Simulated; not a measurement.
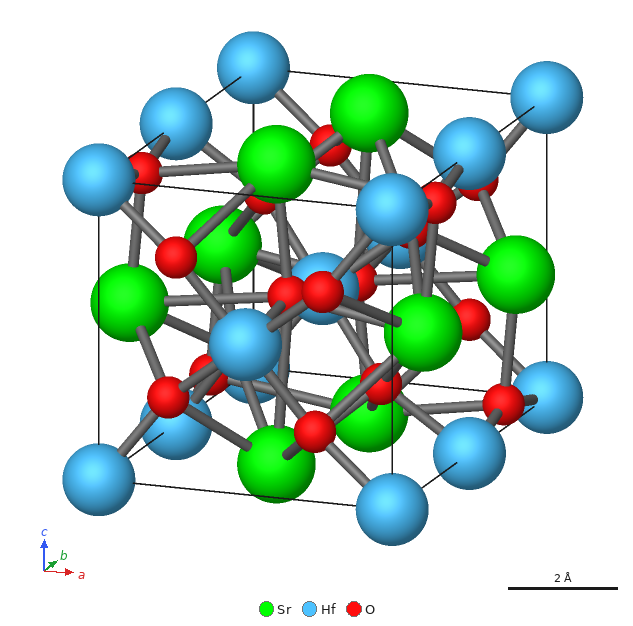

The figure gives a ball-and-stick picture of the atoms, viewed slightly off an axis. The frame is the conventional unit cell; atoms at its boundary are shown with their periodic copies.

SrHfO3, space group Pnma (No. 62), a = 5.798 Å, b = 8.164 Å, c = 5.768 Å, α = 90.00°, β = 90.00°, γ = 90.00°. The structure comes from a structure listed in the Materials Project. Earlier steps of the study, as a rule a relaxation of our own, may have changed the cell and positions, so they can lie some per cent off the listed ones. It went into a calculation with the program.

This one geometry was computed with an electronic-structure code (DFT, plane waves, PAW) at five levels of theory: PBE0, PBE, HSE06, PBE with spin-orbit coupling and r2SCAN. It was relaxed beforehand with r2SCAN.

**Which level gives the highest pressure at this volume, and what does that say about its equilibrium volume?**

Highest: PBE (3.9 GPa) and PBE with spin-orbit coupling (3.7 GPa), which points to the largest equilibrium volume. Lowest, with the smallest volume: PBE0 (0.0 GPa), HSE06 (0.0 GPa) and r2SCAN (0.0 GPa). Levels within 0.5 GPa of each other can't be told apart.

**How does the band gap change with the level of theory?**

PBE with spin-orbit coupling: a gap of 4.12 eV, direct; PBE: a gap of 4.23 eV, direct; r2SCAN: a gap of 4.78 eV, direct; HSE06: a gap of 5.85 eV, indirect, though the smallest direct gap is only 7 meV larger; PBE0: a gap of 6.61 eV, direct.

**Collect the results in a table.**

| level | cutoff (eV) | k-mesh of the run's cell | gap (eV) | pressure (GPa) |
| --- | --- | --- | --- | --- |
| PBE0 | 420 | 4×2×4 | 6.61 | 0.0 |
| PBE | 420 | 4×4×4 | 4.23 | 3.9 |
| HSE06 | 420 | 4×2×4 | 5.85 | 0.0 |
| PBE with spin-orbit coupling | 420 | 4×4×4 | 4.12 | 3.7 |
| r2SCAN | 500 | 4×4×4 | 4.78 | 0.0 |

Gaps are taken on the k-mesh, the band path or extra points of each run.

Timing: 5 timed runs behind this (inputs of 20 atoms) took 6.9 s to 2.9 min of wall time each (median 25 s), on one NVIDIA H100 GPU, with 2 threads of AMD EPYC 7R13 (Zen 3). For example: r2SCAN single point, 6.9 s; PBE band structure, 15 s; HSE06 single point, 2.5 min; PBE0 single point, 2.9 min. Each time covers all that its run computed. The hosts were shared, and the program was a development build.
